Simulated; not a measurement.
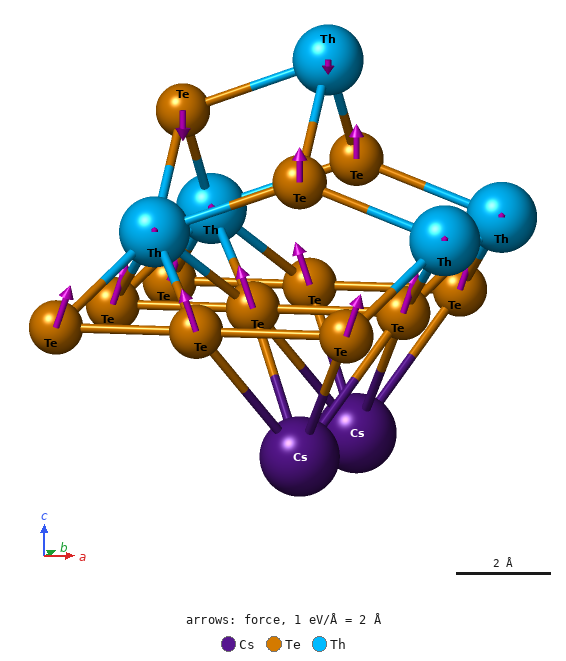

Starting geometry of a crystal of CsTh2Te6 (built on the CsTh2Te6-type type) (coarse preliminary run) with the computed forces as purple arrows. A ball-and-stick model of the atoms within 5.8 Å of the atom that moves most (axes of the conventional cell (2 times the calculation's cell)), seen slightly off an axis. Lengths and directions refer to the drawn axes.

Method: DFT PBEsol, scalar-relativistic, plane waves, PAW.

Input
```yaml
crystal:
  lattice:
    - [6.4070193123, 0.0, 0.0]
    - [0.0, 2.301046836, 13.1185010179]
    - [0.0, -2.301046836, 13.1185010179]
  atoms:
    - { symbol: Cs, position: [0.0, 0.49688389, 0.49688389] }
    - { symbol: Te, position: [0.0, 0.2727421, 0.2727421] }
    - { symbol: Te, position: [0.5, 0.7274078, 0.7274078] }
    - { symbol: Te, position: [0.75376412, 0.1128703, 0.1128703] }
    - { symbol: Te, position: [0.7414001, 0.88722709, 0.88722709] }
    - { symbol: Te, position: [0.24623588, 0.1128703, 0.1128703] }
    - { symbol: Te, position: [0.2585999, 0.88722709, 0.88722709] }
    - { symbol: Th, position: [0.0, 0.68248193, 0.68248193] }
    - { symbol: Th, position: [0.5, 0.31698951, 0.31698951] }
basis:
  ecutwfc: 420
  ecutrho_ratio: 4
kpoints:
  mp_grid: { grid: [4, 4, 4] }
hamiltonian:
  xc: pbesol
scf:
  occupations: { method: gaussian, width: 0.05 }
output:
  forces: true
  stress: true
  eigenvalues: true
relax:
  f_tol: 0.04
  max_steps: 40
  cell: { stress_tol: 0.4, fix: [volume] }
```

Run as
```bash
dft run input.yaml --threads 8 --pin off --max-ram 12288MiB --backend cpu --events-out ev --progress --plain --runs-dir out
```

What follows when this structure is relaxed?

Answer. It isn't relaxed: the largest force vector, on Te atoms, is 0.55 eV/Å. The final displacements follow the starting forces only in part (cosine between the two patterns 0.81). The energy falls by 0.391 eV per cell of the calculation in 4 accepted moves (5 points after the start). The largest force component goes from 0.46 to 0.013 eV/Å. Pressure: −5.08 GPa at the start and −2.74 GPa at the end. At 1 point the geometry stayed and the basis and grid were re-selected for the new cell (energy shift of less than 0.05 meV per cell of the calculation at most each time). The largest moves relative to the cell, 0.31 Å, are those of Te5 and Te7. Te7 goes along [1 0 2]. By element the largest moves are Te 0.31 Å, Th 0.15 Å. Cs stays in place. The drawn cell changes at constant volume: a 6.407 → 6.201 Å (−3.2 %), b 4.602 → 4.562 Å (−0.9 %), c 26.237 → 27.347 Å (+4.2 %). Among the contacts that change: Cs1–Te5 4.039 → 4.312 Å, Te5–Te7 3.314 → 3.130 Å, Te3–Th8 3.413 → 3.306 Å, Te2–Th9 3.407 → 3.305 Å. Bond angles that change, for instance: Cs1–Te7–Th9 168.1° → 162.3°, Cs1–Te7–Cs1 69.4° → 63.9°, Cs1–Te7–Te5 65.8° → 68.7°. The space group stays Amm2 (No. 38). The run took roughly 14 core-minutes on a shared host.
